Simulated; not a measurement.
**Single-point calculation, with input and output: Zn16Se32F (part 2 of 2)**

Zn16Se32F (defect cell, 49 atoms in the cell); DFT PBE, scalar-relativistic, plane waves, PAW, spin-polarised; cutoff 420 eV, 1×1×1 k-mesh, Gaussian smearing of 0.05 eV, collinear spins. The structure derives from a Materials Project entry.

**What the program printed, continued**
```
--- Forces (eV/Å), atoms counted from 1 ---
  atom   1  Zn     0.01124628     0.00061908     0.00734364
  atom   2  Zn     0.00083623     0.00000636     0.00106126
  atom   3  Zn    -0.00188719     0.00857908    -0.00503680
  atom   4  Zn    -0.00693998    -0.00390103    -0.00082360
  atom   5  Zn    -0.00191316    -0.00374305    -0.00820047
  atom   6  Zn     0.00508722    -0.01416650     0.00285442
  atom   7  Zn     0.00372394     0.00293162    -0.00047144
  atom   8  Zn    -0.00010691     0.00871569     0.00113670
  atom   9  Zn    -0.00481039    -0.00203094     0.00920153
  atom  10  Zn    -0.03129855     0.03043233    -0.03199691
  atom  11  Zn     0.00770307     0.00031291     0.00087458
  atom  12  Zn     0.00416850    -0.00437986    -0.00645852
  atom  13  Zn    -0.00506802     0.00199832     0.00155842
  atom  14  Zn     0.00160835    -0.00338145     0.00001176
  atom  15  Zn     0.00252395    -0.00022553    -0.00568222
  atom  16  Zn    -0.00148903    -0.00617214     0.01061694
  atom  17  Se     0.00197642     0.00018431    -0.00981379
  atom  18  Se     0.00115123     0.00483900     0.00100412
  atom  19  Se    -0.00418937     0.00280127     0.00006778
  atom  20  Se     0.00727220    -0.00061782    -0.01184214
  atom  21  Se    -0.00029701     0.00146796    -0.00338299
  atom  22  Se    -0.01120870    -0.00272852     0.00278770
  atom  23  Se    -0.00468091     0.00126432    -0.00731231
  atom  24  Se    -0.01541952    -0.00387378     0.01096719
  atom  25  Se     0.00299131    -0.00351808     0.00386801
  atom  26  Se     0.00280650     0.00902557    -0.00038402
  atom  27  Se    -0.00528143    -0.00579320    -0.00152910
  atom  28  Se     0.00381575    -0.00190592    -0.00627528
  atom  29  Se     0.00116533     0.00428962     0.00040537
  atom  30  Se     0.00295086     0.01582909     0.00124599
  atom  31  Se    -0.00526607    -0.00248789    -0.00328750
  atom  32  Se    -0.00493136     0.00101027    -0.00297989
  atom  33  Se     0.00202959     0.00329422     0.01629379
  atom  34  Se    -0.00052000    -0.00508865     0.00419555
  atom  35  Se     0.00353547     0.00031693    -0.00075703
  atom  36  Se    -0.00136151     0.00810259     0.00700229
  atom  37  Se     0.00173790    -0.00080682     0.00480119
  atom  38  Se     0.00706859     0.00560733    -0.00655080
  atom  39  Se     0.00010549    -0.00952196    -0.00428369
  atom  40  Se     0.01429224    -0.00160755    -0.01036493
  atom  41  Se     0.01198798    -0.01709903     0.01657817
  atom  42  Se     0.00237822     0.00563230    -0.00479392
  atom  43  Se     0.00206472     0.00074340     0.00333581
  atom  44  Se    -0.00594927     0.00173415     0.00003275
  atom  45  Se    -0.00025597    -0.00475074     0.00732962
  atom  46  Se     0.00609171     0.00022242     0.00354068
  atom  47  Se    -0.01087672    -0.00865296    -0.00021762
  atom  48  Se     0.00280534    -0.00751957     0.00708098
  atom  49  F      0.00862399    -0.00598549     0.00724699
  max |Σ_I F_I| component: 2.69e-6 eV/Å
--- Band table (eV) ---
  k-point 0 ↑: bands = ["-39.3617", "-39.3606", "-39.3599", "-39.3460", "-39.2933", "-39.2922", "-39.2917", "-39.2869", "-39.2854", "-39.2852", ... 164 levels left out ..., "-5.2028", "-5.2011", "-5.1577", "-3.1613", "-3.1593", "-3.1573", "-3.1489", "-3.1157", "-3.1145", "-3.1123", "-3.0986", "-3.0782", "-3.0776", "-3.0445", "-3.0440", "-2.9328", "-2.9300", "-2.9153", "-2.5681", "1.7952", "1.8226", "1.8233", "1.8499", "1.8555", "1.8557", "1.8563", "1.8739", "1.8743", "1.8779",
      "1.8790", "1.8794", "1.8938", "1.9047", "1.9052", "1.9114", "1.9308", "1.9311", "1.9463", "1.9546", "1.9547", "1.9785", "1.9873", "1.9876", "1.9995", "1.9996", "2.0027", "2.0077", "2.0078", "2.0208", "2.0247", "2.0248", "2.0546", "2.0789", "2.0791", "2.0841", "2.0871", "2.0872", "2.0980", "2.0980", "2.0996", "2.1056", "2.1079", "2.1080", "2.1162", "2.1220", "2.1236", "2.1237", "2.1260", "2.1330",
      "2.1330", "2.1353", "2.1355", "2.1367", "2.1399", "2.1402", "2.1405", "2.1454", "2.1456", "2.1466", "2.1467", "2.1515", "2.1540", "2.1542", "2.1543", "2.1625", "2.1631", "2.1634", "2.1649", "2.1728", "2.1731", "2.1755", "2.1854", "2.1862", "2.1863", "2.2158", "2.2421", "2.2425", "2.2732", "2.2734", "2.9638", "3.1032", "3.1043", "3.1444", "3.1643", "3.1655", "3.2014", "3.2020", "3.2033", "3.2537",
      "3.2543", "3.3715", "3.6581", "3.7850", "3.7863", "4.0759", "4.0761", "4.1317", "4.2296", "4.4285", "4.4581", "4.4590", "4.7318", "4.7335", "4.7341", "4.7633", "4.7646", "4.8018", "4.8101", "4.8117", "4.8518", "4.8525", "4.8719", "4.9563", "4.9573", "4.9639", "5.4132", "5.4154", "5.6243", "5.8388", "5.8882", "5.8894", "5.9073", "5.9081", "5.9270", "5.9875", "5.9988", "6.0002", "6.1146", "6.1150",
      "6.2293", "6.5318", "6.5347", "6.5846", "7.1554", "7.1567", "7.2092", "7.2291", "7.2301", "7.2597", "7.2761", "7.2767", "7.3111", "7.3232", "7.3239", "7.3423", "7.4532", "7.4539", "7.4813", "7.4957", "7.4970", "7.5356", "7.5734", "7.5748", "7.7105", "7.8522", "7.8555", "8.0462", "8.3267", "8.3272", "8.4444", "8.9554", "8.9558", "9.9992", "10.1120", "10.1132", "10.1305", "10.1600", "10.1614", "10.1961",
      "10.2225", "10.2231", "10.3100", "10.3615", "10.3632", "10.4070", "10.5394", "11.0564", "11.0579", "11.0994", "11.5149"]
  k-point 0 ↓: bands = ["-39.3617", "-39.3606", "-39.3599", "-39.3460", "-39.2933", "-39.2922", "-39.2917", "-39.2869", "-39.2854", "-39.2852", ... 164 levels left out ..., "-5.2026", "-5.2009", "-5.1575", "-3.1611", "-3.1591", "-3.1571", "-3.1487", "-3.1155", "-3.1143", "-3.1120", "-3.0984", "-3.0780", "-3.0774", "-3.0443", "-3.0438", "-2.9325", "-2.9297", "-2.9150", "-2.5678", "1.7952", "1.8227", "1.8233", "1.8500", "1.8555", "1.8558", "1.8564", "1.8740", "1.8743", "1.8779",
      "1.8791", "1.8795", "1.8939", "1.9048", "1.9052", "1.9115", "1.9308", "1.9312", "1.9464", "1.9547", "1.9548", "1.9785", "1.9874", "1.9876", "1.9995", "1.9996", "2.0028", "2.0077", "2.0079", "2.0209", "2.0248", "2.0248", "2.0546", "2.0789", "2.0792", "2.0842", "2.0872", "2.0872", "2.0980", "2.0980", "2.0996", "2.1057", "2.1079", "2.1081", "2.1162", "2.1220", "2.1236", "2.1237", "2.1261", "2.1330",
      "2.1331", "2.1354", "2.1355", "2.1367", "2.1400", "2.1403", "2.1406", "2.1454", "2.1456", "2.1466", "2.1467", "2.1515", "2.1540", "2.1542", "2.1543", "2.1625", "2.1631", "2.1634", "2.1649", "2.1728", "2.1731", "2.1755", "2.1854", "2.1862", "2.1863", "2.2158", "2.2421", "2.2425", "2.2732", "2.2734", "2.9639", "3.1033", "3.1044", "3.1445", "3.1644", "3.1656", "3.2015", "3.2021", "3.2034", "3.2538",
      "3.2544", "3.3716", "3.6582", "3.7851", "3.7864", "4.0761", "4.0763", "4.1318", "4.2297", "4.4286", "4.4582", "4.4591", "4.7319", "4.7336", "4.7342", "4.7635", "4.7647", "4.8019", "4.8103", "4.8119", "4.8520", "4.8526", "4.8720", "4.9565", "4.9574", "4.9640", "5.4133", "5.4155", "5.6244", "5.8389", "5.8883", "5.8896", "5.9075", "5.9083", "5.9272", "5.9877", "5.9990", "6.0004", "6.1148", "6.1152",
      "6.2295", "6.5320", "6.5349", "6.5848", "7.1556", "7.1569", "7.2094", "7.2293", "7.2303", "7.2599", "7.2763", "7.2769", "7.3113", "7.3234", "7.3241", "7.3426", "7.4534", "7.4541", "7.4816", "7.4959", "7.4972", "7.5359", "7.5736", "7.5750", "7.7108", "7.8525", "7.8557", "8.0465", "8.3270", "8.3275", "8.4447", "8.9557", "8.9561", "9.9992", "10.1121", "10.1133", "10.1305", "10.1601", "10.1615", "10.1962",
      "10.2226", "10.2232", "10.3102", "10.3616", "10.3633", "10.4070", "10.5395", "11.0565", "11.0580", "11.0996", "11.5150"]
--- Löwdin populations: 49 sites ---
  site symbol       q [e]    m [muB]
     0     Zn     10.7800    -0.0000
     1     Zn     10.7693     0.0000
     2     Zn     10.7742    -0.0000
     3     Zn     10.7736    -0.0000
     4     Zn     10.7743    -0.0000
     5     Zn     10.7804    -0.0000
     6     Zn     10.7694     0.0000
     7     Zn     10.7736    -0.0000
     8     Zn     10.7712    -0.0000
     9     Zn     10.6890    -0.0000
    10     Zn     10.7713    -0.0000
    11     Zn     10.7714    -0.0000
    12     Zn     10.7743    -0.0000
    13     Zn     10.7693     0.0000
    14     Zn     10.7736    -0.0000
    15     Zn     10.7800    -0.0000
    16     Se     16.4860     0.0002
    17     Se     16.4729     0.0002
    18     Se     16.4808     0.0002
    19     Se     16.4013     0.0003
    20     Se     16.4727     0.0002
    21     Se     16.4006     0.0003
    22     Se     16.4808     0.0002
    23     Se     16.4861     0.0002
    24     Se     16.5278     0.0002
    25     Se     16.4739     0.0002
    26     Se     16.4738     0.0002
    27     Se     16.4739     0.0002
    28     Se     16.4863     0.0002
    29     Se     16.4014     0.0003
    30     Se     16.4731     0.0002
    31     Se     16.4807     0.0002
    32     Se     16.4627     0.0002
    33     Se     16.4654     0.0001
    34     Se     16.4731     0.0002
    35     Se     16.4728     0.0002
    36     Se     16.4654     0.0001
    37     Se     16.4728     0.0002
    38     Se     16.4729     0.0002
    39     Se     16.4623     0.0002
    40     Se     16.3650     0.0001
    41     Se     16.4728     0.0002
    42     Se     16.4730     0.0002
    43     Se     16.4730     0.0002
    44     Se     16.4732     0.0002
    45     Se     16.4653     0.0001
    46     Se     16.4728     0.0002
    47     Se     16.4626     0.0002
    48      F      7.6752     0.0000
  spilling = 0.005840 (of n_electrons = 711.000000)
--- Band densities, each state counted as filled ---
  window                                       electrons  max residual (eV)  cut levels
  e_range: [-0.25, 0.25]             2.000000 + 2.000000             1.8e-6           0
  e_range: [-1.2, 0]                 8.000000 + 8.000000             2.6e-6           0
  e_range: [0, 1.2]                  6.000000 + 6.000000             2.5e-6           0
  e_range: [-0.05, 0.01]             2.000000 + 2.000000             1.8e-6           0
  e_range: [-0.68, -0.5]             3.000000 + 3.000000             2.6e-6           0
  e_range: [0.99, 1.59]            14.000000 + 14.000000             2.9e-6           0
  e_range: [-1.85, -0.9]           24.000000 + 24.000000             2.2e-6           0
```

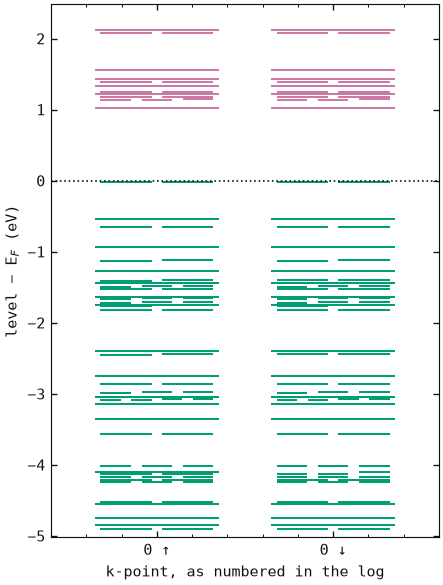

Fig. 1: Kohn–Sham levels near the Fermi level (dotted) at the few k-points that the log prints; levels within 0.02 eV of each other stand side by side. The system is metallic on the full mesh.

Run time: the run behind this (49 atoms in its input, 2 SCF iterations) took 27 s on 8 threads of Arm Neoverse V2, with a peak memory of 3.6 GiB. The command was `dft run input.yaml --threads 8 --pin off --max-ram 16384MiB --backend cpu --events-out ev --progress --plain --runs-dir out`. The host was shared with other jobs. The program was a development build.
